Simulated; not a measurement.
**LiAl₆As₆: nudged elastic band (part 2 of 2)**

Continued. System: LiAl₆As₆ (defect cell, 13 atoms in the cell). Method: DFT PBE, scalar-relativistic, plane waves, PAW, no spin polarisation; cutoff 420 eV, 2×3×3 k-mesh, Gaussian smearing of 0.02 eV. The structure derives from a Materials Project entry. It belongs to a series of runs on one base structure; here: climbing-image band for the jump of Li by 3.32 A.

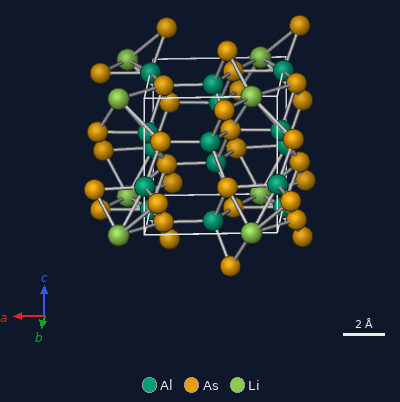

**Figure 1.** The input geometry (ball-and-stick view of the cell of the calculation, seen at an oblique angle; bonded neighbours outside the cell are drawn too).

### Output, continued
```
  k-point 0: bands = ["-39.4257", "-28.2615", "-28.2615", "-28.2605", "-28.2559", "-28.2554", "-28.2554", "-28.2553", "-28.2553", "-28.2550", "-28.2485", "-28.2485", "-28.2482", "-28.2467", "-28.2467", "-28.2466", "-28.1049", "-28.1042", "-28.1042", "-28.0974", "-28.0974", "-28.0974", "-28.0938", "-28.0938", "-28.0937", "-28.0850", "-28.0850", "-28.0845", "-28.0845", "-28.0845", "-28.0844", "-5.3760", "-4.4474", "-3.9175", "-3.9175", "-3.7286", "-3.7285", "1.0457", "1.0457", "1.2628", "1.2628", "1.2781", "2.4337", "2.5544", "3.5050", "3.6309", "4.2613", "4.2613", "4.2913", "4.2914", "4.6672", "5.4053", "5.4053", "6.0584", "6.0584", "8.1661", "8.5955", "9.0168", "9.1371", "9.8490", "9.8492", "10.0195", "10.0195", "10.1121", "10.1123", "10.5998", "11.1882", "11.1882", "12.0333"]
  k-point 1: bands = ["-39.4257", "-28.2614", "-28.2613", "-28.2608", "-28.2558", "-28.2556", "-28.2555", "-28.2553", "-28.2551", "-28.2549", "-28.2485", "-28.2484", "-28.2483", "-28.2468", "-28.2468", "-28.2464", "-28.1047", "-28.1044", "-28.1043", "-28.0976", "-28.0974", "-28.0973", "-28.0938", "-28.0938", "-28.0935", "-28.0851", "-28.0850", "-28.0849", "-28.0847", "-28.0843", "-28.0840", "-5.0906", "-4.3951", "-4.2226", "-4.1350", "-3.7983", "-3.7366", "0.7823", "1.1196", "1.3136", "1.4236", "1.8780", "3.1937", "3.3587", "3.3988", "3.6313", "3.8196", "3.8723", "4.2914", "4.5244", "4.6685", "4.8337", "5.0865", "5.4685", "5.5631", "8.4035", "8.8529", "9.0623", "9.1900", "9.3290", "9.4985", "10.2350", "10.3496", "10.5511", "10.6580", "10.7773", "10.8540", "10.9200", "11.0289"]
  k-point 2: bands = ["-39.4257", "-28.2614", "-28.2613", "-28.2608", "-28.2558", "-28.2556", "-28.2555", "-28.2553", "-28.2551", "-28.2549", "-28.2485", "-28.2484", "-28.2483", "-28.2468", "-28.2468", "-28.2464", "-28.1047", "-28.1044", "-28.1043", "-28.0976", "-28.0974", "-28.0973", "-28.0938", "-28.0938", "-28.0935", "-28.0851", "-28.0850", "-28.0849", "-28.0847", "-28.0843", "-28.0840", "-5.0906", "-4.3951", "-4.2226", "-4.1350", "-3.7984", "-3.7366", "0.7823", "1.1196", "1.3136", "1.4237", "1.8780", "3.1937", "3.3588", "3.3987", "3.6312", "3.8201", "3.8718", "4.2913", "4.5244", "4.6688", "4.8335", "5.0865", "5.4685", "5.5631", "8.4036", "8.8528", "9.0622", "9.1900", "9.3292", "9.4982", "10.2357", "10.3493", "10.5510", "10.6577", "10.7771", "10.8544", "10.9198", "11.0293"]
  k-point 8: bands = ["-39.4257", "-28.2614", "-28.2611", "-28.2611", "-28.2558", "-28.2557", "-28.2554", "-28.2552", "-28.2552", "-28.2549", "-28.2484", "-28.2484", "-28.2483", "-28.2468", "-28.2468", "-28.2464", "-28.1045", "-28.1044", "-28.1044", "-28.0976", "-28.0973", "-28.0973", "-28.0938", "-28.0938", "-28.0935", "-28.0851", "-28.0851", "-28.0850", "-28.0843", "-28.0842", "-28.0842", "-4.6176", "-4.6175", "-4.5766", "-3.9082", "-3.9082", "-3.8996", "1.1418", "1.1422", "1.2022", "2.1015", "2.1779", "2.1783", "3.0171", "3.1060", "3.1064", "4.2044", "4.2046", "4.5762", "5.0878", "5.0879", "5.1695", "5.2331", "5.2338", "5.4545", "7.9259", "8.0599", "8.0624", "8.7408", "8.7411", "8.9332", "9.9068", "9.9069", "9.9322", "11.3254", "11.3258", "11.4265", "11.5446", "11.5999"]
this run last wrote the band of iteration 5 to [file]
--- NEB band (7 images, 5 band iterations, 184 SCF iterations) ---
  forward barrier  = 0.578122 eV
  backward barrier = 0.578122 eV
  lagrangian_above_aufbau_ev (what the smearing adds, to first order; not taken off the barriers): saddle image -0.001865 eV, end points -0.002469 and -0.002469 eV
  climbing image's point = of an order that was not read
  energies are F+E_penalty+E_count in eV, relative to image 0
  image     s (Å)  Δ vs image 0  max|band force component| (eV/Å)
      0    0.0000      0.000000                                 —
      1    0.5565      0.126400                          3.431e-3
      2    1.1131      0.410739                          1.495e-2
  *   3    1.6697      0.578122                          7.799e-3
      4    2.2154      0.400722                          3.530e-3
      5    2.7611      0.106321                          8.741e-4
      6    3.3067      0.000000                                 —
  climbing-image geometry (image 3):
  cell:  # Å, volume = 281.8479 Å³
    - [0.0, 0.0, 6.6411715153]
    - [6.0624807897, -3.5001749159, 0.0]
    - [0.0, 7.0003498318, 0.0]
  atoms:
    - { symbol: Al, position: [0.008563882554191658, -0.0001380498793315959, 0.3528816417808822] }
    - { symbol: Al, position: [0.008563788296829215, 0.6471320398892706, 0.6469699600537646] }
    - { symbol: Al, position: [0.008563944838163506, 0.35304359399635266, 1.0001515141378368] }
    - { symbol: Al, position: [0.49581966115471876, 0.33698472973925575, 0.33698681980673156] }
    - { symbol: Al, position: [0.4958195778880859, 2.608526616211582e-5, 0.6630294496744352] }
    - { symbol: Al, position: [0.4958198342323441, 0.6630273799231331, 0.9999876960175811] }
    - { symbol: As, position: [0.37673037638978846, -2.1180379348528244e-5, 0.3316418826966077] }
    - { symbol: As, position: [0.37672988736629337, 0.6683721278621768, 0.6683267890962554] }
    - { symbol: As, position: [0.3767304868850093, 0.33168720295841675, 1.000035349507817] }
    - { symbol: As, position: [0.8702289290769686, 0.3314277993611759, 0.3314838364003872] }
    - { symbol: As, position: [0.8702285488422398, 8.061837545803884e-5, 0.6685859787316846] }
    - { symbol: As, position: [0.8702289541096734, 0.6685293610710081, 0.9999332272057287] }
    - { symbol: Li, position: [-0.06194288643430629, 1.2492666269947737e-5, 9.116902873545952e-7] }
```

### The last band as extended XYZ (Å, eV, eV/Å)
```
13
Lattice="0.0000 0.0000 6.6412 6.0625 -3.5002 0.0000 0.0000 7.0003 0.0000" Properties=species:S:1:pos:R:3:forces:R:3 image=0 energy=-32571.64846
Al    0.0001    2.4604   -0.0280   -0.0038  -0.0084   0.0060
Al    3.9320    2.2693   -0.0280    0.0090   0.0022   0.0063
Al    2.1307    5.7706   -0.0271   -0.0029   0.0052   0.0037
Al    1.9893    1.1483    3.3427   -0.0223  -0.0140  -0.0671
Al   -0.0002    4.7033    3.3429   -0.0020   0.0265  -0.0672
Al    4.0735    4.6487    3.3440    0.0245  -0.0126  -0.0678
As   -0.0001    2.3595    2.4852   -0.0007   0.0030   0.0198
As    4.0189    2.3206    2.4852   -0.0014  -0.0042   0.0199
As    2.0438    5.8202    2.4859    0.0019   0.0013   0.0171
As    1.9379    1.1187    5.8196   -0.0286  -0.0169   0.0342
As    0.0003    4.7626    5.8198   -0.0014   0.0330   0.0335
As    4.1246    4.6188    5.8210    0.0283  -0.0154   0.0292
Li   -0.0001    0.0000    1.2786   -0.0006   0.0002   0.0322
13
Lattice="0.0000 0.0000 6.6412 6.0625 -3.5002 0.0000 0.0000 7.0003 0.0000" Properties=species:S:1:pos:R:3:forces:R:3 image=1 energy=-32571.52206
Al   -0.0006    2.5087   -0.0049   -0.0021  -0.0023  -0.0662
Al    3.8903    2.2451   -0.0049    0.0030  -0.0007  -0.0662
Al    2.1730    5.7465   -0.0049   -0.0009   0.0029  -0.0661
Al    2.0108    1.1610    3.3281   -0.0170  -0.0105  -0.0175
Al    0.0001    4.6784    3.3281   -0.0006   0.0200  -0.0175
Al    4.0517    4.6610    3.3282    0.0176  -0.0095  -0.0173
As   -0.0001    2.3305    2.4937   -0.0005   0.0061  -0.0343
As    4.0443    2.3347    2.4937   -0.0050  -0.0036  -0.0343
As    2.0185    5.8351    2.4937    0.0055  -0.0025  -0.0344
As    1.9250    1.1117    5.8077   -0.0263  -0.0157  -0.0147
As    0.0005    4.7773    5.8077   -0.0006   0.0306  -0.0147
As    4.1372    4.6112    5.8077    0.0268  -0.0149  -0.0150
Li    0.0001   -0.0001    0.7145    0.0000   0.0000   0.3980
13
Lattice="0.0000 0.0000 6.6412 6.0625 -3.5002 0.0000 0.0000 7.0003 0.0000" Properties=species:S:1:pos:R:3:forces:R:3 image=2 energy=-32571.23772
Al   -0.0014    2.5146    0.0363   -0.0121   0.0307  -0.0507
Al    3.8855    2.2416    0.0363   -0.0206  -0.0258  -0.0507
Al    2.1786    5.7442    0.0363    0.0326  -0.0049  -0.0507
Al    2.0354    1.1752    3.3072   -0.0058  -0.0058  -0.0304
Al    0.0002    4.6500    3.3072   -0.0021   0.0079  -0.0304
Al    4.0271    4.6752    3.3072    0.0079  -0.0021  -0.0304
As   -0.0002    2.3229    2.4971   -0.0024   0.0042  -0.0497
As    4.0510    2.3384    2.4971   -0.0024  -0.0041  -0.0497
As    2.0119    5.8391    2.4971    0.0048   0.0000  -0.0497
As    1.9620    1.1335    5.7874   -0.0487  -0.0290  -0.0298
As    0.0007    4.7344    5.7874   -0.0008   0.0567  -0.0298
As    4.0999    4.6325    5.7874    0.0495  -0.0277  -0.0297
Li    0.0001   -0.0001    0.1511    0.0000   0.0000   0.4817
13
Lattice="0.0000 0.0000 6.6412 6.0625 -3.5002 0.0000 0.0000 7.0003 0.0000" Properties=species:S:1:pos:R:3:forces:R:3 image=3 energy=-32571.07034
Al   -0.0008    2.4708    0.0569   -0.0070  -0.0036   0.0000
Al    3.9232    2.2639    0.0569    0.0067  -0.0043   0.0000
Al    2.1403    5.7657    0.0569    0.0004   0.0079   0.0000
Al    2.0430    1.1795    3.2928   -0.0041  -0.0040   0.0011
Al    0.0002    4.6413    3.2928   -0.0014   0.0055   0.0011
Al    4.0196    4.6796    3.2928    0.0055  -0.0015   0.0011
As   -0.0001    2.3217    2.5019   -0.0013  -0.0054   0.0024
As    4.0520    2.3391    2.5019    0.0054   0.0016   0.0025
As    2.0108    5.8396    2.5019   -0.0040   0.0039   0.0024
As    2.0093    1.1604    5.7793   -0.0019  -0.0020  -0.0034
As    0.0005    4.6801    5.7793   -0.0008   0.0027  -0.0034
As    4.0529    4.6599    5.7793    0.0027  -0.0006  -0.0034
Li    0.0001    0.0000   -0.4114    0.0000   0.0000  -0.0006
13
Lattice="0.0000 0.0000 6.6412 6.0625 -3.5002 0.0000 0.0000 7.0003 0.0000" Properties=species:S:1:pos:R:3:forces:R:3 image=4 energy=-32571.24773
Al   -0.0003    2.4011    0.0554   -0.0023  -0.0734   0.0430
Al    3.9833    2.2993    0.0554    0.0647   0.0347   0.0430
Al    2.0797    5.8001    0.0554   -0.0624   0.0386   0.0430
Al    2.0295    1.1718    3.2886   -0.0154  -0.0097   0.0421
Al    0.0002    4.6569    3.2886   -0.0007   0.0182   0.0421
Al    4.0330    4.6718    3.2886    0.0161  -0.0085   0.0421
As    0.0000    2.3242    2.5025   -0.0006   0.0007   0.0483
As    4.0497    2.3379    2.5025   -0.0003  -0.0009   0.0484
As    2.0130    5.8383    2.5025    0.0009   0.0002   0.0483
As    2.0396    1.1778    5.7832    0.0318   0.0173   0.0457
As    0.0003    4.6451    5.7832   -0.0009  -0.0362   0.0457
As    4.0228    4.6776    5.7832   -0.0309   0.0189   0.0457
Li    0.0001    0.0000   -0.9611    0.0000   0.0000  -0.5376
13
Lattice="0.0000 0.0000 6.6412 6.0625 -3.5002 0.0000 0.0000 7.0003 0.0000" Properties=species:S:1:pos:R:3:forces:R:3 image=5 energy=-32571.54214
Al    0.0000    2.3316    0.0396    0.0000  -0.0519   0.0203
Al    4.0433    2.3343    0.0396    0.0450   0.0260   0.0203
Al    2.0194    5.8346    0.0396   -0.0449   0.0260   0.0203
Al    2.0599    1.1893    3.2889    0.0233   0.0134   0.0322
Al    0.0001    4.6218    3.2889   -0.0001  -0.0268   0.0322
Al    4.0027    4.6894    3.2889   -0.0232   0.0135   0.0322
As    0.0001    2.2981    2.5026    0.0000  -0.0193   0.0322
As    4.0723    2.3511    2.5026    0.0167   0.0096   0.0321
As    1.9903    5.8513    2.5026   -0.0167   0.0096   0.0322
As    2.0532    1.1854    5.7964    0.0094   0.0052   0.0411
As    0.0001    4.6296    5.7964   -0.0002  -0.0108   0.0411
As    4.0094    4.6855    5.7964   -0.0092   0.0055   0.0411
Li    0.0001    0.0000   -1.5080    0.0000   0.0000  -0.3774
13
Lattice="0.0000 0.0000 6.6412 6.0625 -3.5002 0.0000 0.0000 7.0003 0.0000" Properties=species:S:1:pos:R:3:forces:R:3 image=6 energy=-32571.64846
Al    0.0002    2.2969    0.0221    0.0009  -0.0263  -0.0671
Al    4.0733    2.3519    0.0234    0.0232   0.0149  -0.0678
Al    1.9892    5.8517    0.0223   -0.0240   0.0115  -0.0672
Al    2.1304    1.2303    3.2935   -0.0059   0.0001   0.0037
Al    0.0007    4.5398    3.2926    0.0026   0.0089   0.0063
Al    3.9318    4.7305    3.2926    0.0054  -0.0075   0.0060
As    0.0001    2.2377    2.4990    0.0003  -0.0332   0.0342
As    4.1247    2.3812    2.5004    0.0274   0.0168   0.0292
As    1.9381    5.8818    2.4992   -0.0293   0.0153   0.0335
As    2.0439    1.1799    5.8065   -0.0002   0.0023   0.0171
As   -0.0002    4.6408    5.8058    0.0029  -0.0033   0.0199
As    4.0190    4.6798    5.8058   -0.0030   0.0009   0.0199
Li   -0.0001   -0.0001   -2.0420   -0.0005  -0.0004   0.0322
```

The run was set up as follows.

### Input
```yaml
crystal:
  lattice:
    - [0.0, 0.0, 6.6411715153]
    - [6.0624807897, -3.5001749159, 0.0]
    - [0.0, 7.0003498318, 0.0]
  atoms:
    - { symbol: Al, position: [-0.0042151893, 2.22018e-05, 0.351476436] }
    - { symbol: Al, position: [-0.0042209807, 0.64857317, 0.6484528679] }
    - { symbol: Al, position: [-0.0040770851, 0.3514519774, 1.0000500225] }
    - { symbol: Al, position: [0.503328501, 0.3281337639, 0.3281011355] }
    - { symbol: Al, position: [0.5033536569, -3.55566e-05, 0.6718523387] }
    - { symbol: Al, position: [0.5035243933, 0.6719177856, 1.0000260514] }
    - { symbol: As, position: [0.3742132024, -2.22018e-05, 0.3370480657] }
    - { symbol: As, position: [0.3742117763, 0.6629195116, 0.6629568945] }
    - { symbol: As, position: [0.3743176261, 0.3371164168, 0.9999739486] }
    - { symbol: As, position: [0.8762921332, 0.3196603426, 0.3196381908] }
    - { symbol: As, position: [0.8763201626, 5.72468e-05, 0.6803704272] }
    - { symbol: As, position: [0.8765056487, 0.68034413, 0.9999727085] }
    - { symbol: Li, position: [0.1925311398, -1.9283e-05, -8.4788e-06] }
basis:
  ecutwfc: 420
  xc_grid: 2
kpoints:
  mp_grid: { grid: [2, 3, 3], shift: [0.5, 0.0, 0.0] }
hamiltonian:
  xc: pbe
scf:
  occupations: { method: gaussian, width: 0.02 }
output:
  forces: true
neb:
  images: 5
  f_tol: 0.05
  max_iterations: 70
  order_check: false
  final_atoms:
    - { symbol: Al, position: [0.003328501, 3.26284e-05, 0.3281337639] }
    - { symbol: Al, position: [0.0035243933, 0.6718917343, 0.6719177856] }
    - { symbol: Al, position: [0.0033536569, 0.3281121047, 0.9999644434] }
    - { symbol: Al, position: [0.4959229149, 0.351401955, 0.3514519774] }
    - { symbol: Al, position: [0.4957790193, 0.0001203021, 0.64857317] }
    - { symbol: Al, position: [0.4957848107, 0.6485457658, 1.0000222018] }
    - { symbol: As, position: [0.3762921332, 2.21518e-05, 0.3196603426] }
    - { symbol: As, position: [0.3765056487, 0.6803714215, 0.68034413] }
    - { symbol: As, position: [0.3763201626, 0.3196868196, 1.0000572468] }
    - { symbol: As, position: [0.8743176261, 0.3371424682, 0.3371164168] }
    - { symbol: As, position: [0.8742117763, -3.7383e-05, 0.6629195116] }
    - { symbol: As, position: [0.8742132024, 0.6629297325, 0.9999777982] }
    - { symbol: Li, position: [-0.3074688602, -1.08043e-05, -1.9283e-05] }
```

Launch command:
```bash
dft run input.yaml --threads 4 --pin off --max-ram 8192MiB --backend cpu --events-out ev --progress --plain --runs-dir out
```

### Summary

- outcome: converged
- highest image above the start: 0.578 eV
- highest image above the end: 0.578 eV
- electrons treated: 111
- hardware: 4 threads of Intel Xeon (Sapphire Rapids), 16 GiB of memory available, shared host
- wall time: 75 s (CPU time 4.3 min)
- peak memory: 1.3 GiB

### Notes

The order of the saddle point was not checked.
